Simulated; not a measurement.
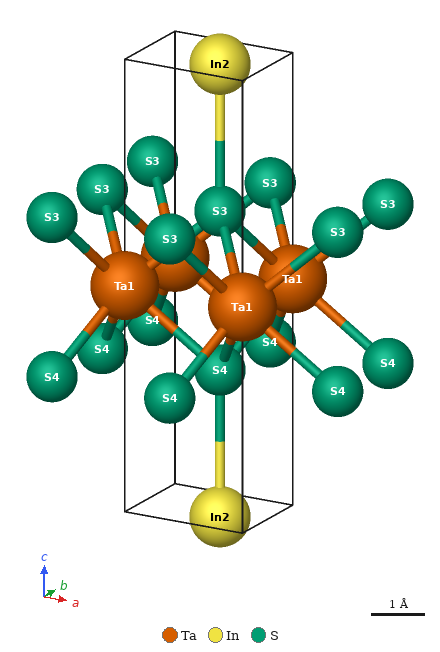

The starting point is solid TaInS$_{2}$ (set up in P-6m2) in its unrelaxed database cell. Style: ball-and-stick. Shown: the cell of the calculation, slightly off an axis.

Theory: DFT PBE, scalar-relativistic, plane waves, PAW. Set-up: plane-wave cutoff 420 eV; k-point mesh 15 × 15 × 6; occupations gaussian; smearing width 0.1 eV; no spin polarisation.

Now this is done to it. The cell is strained by −7.5 % along c and −1.5 % across it (volume −10.2 %) and the S atoms are displaced by 0.20 Å relative to the cell: S3 0.20 Å along −c. No relaxation follows.

### What is the effect?

Near-neighbour distances before and after: S–Ta 2.465 → 2.257 Å, In–S 2.862 → 2.844 Å. The space group stays P-6m2 (No. 187). Energy change: +609 meV per atom. The pressure goes from 1.6 to 33.1 GPa. The principal stresses (compression positive) are 42.2 GPa along c and 28.6 GPa across it. The largest forces, 7.8 eV/Å, act on S3 and S4; on S3 it points along +c. The forces point straight back along the displacements (cosine −1.00). Both are metals.

Drawn alike, the variant:

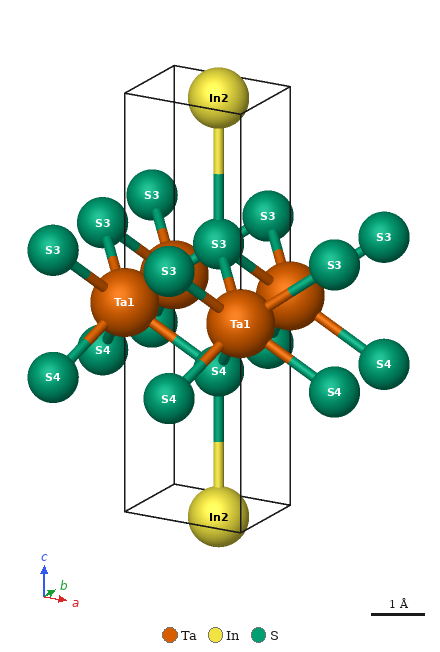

Of two timed runs behind this (PBE single point; inputs of 4 atoms), the shorter needed 28 s of wall time and the longer 36 s, on one thread (processor not recorded). The program was a development build.
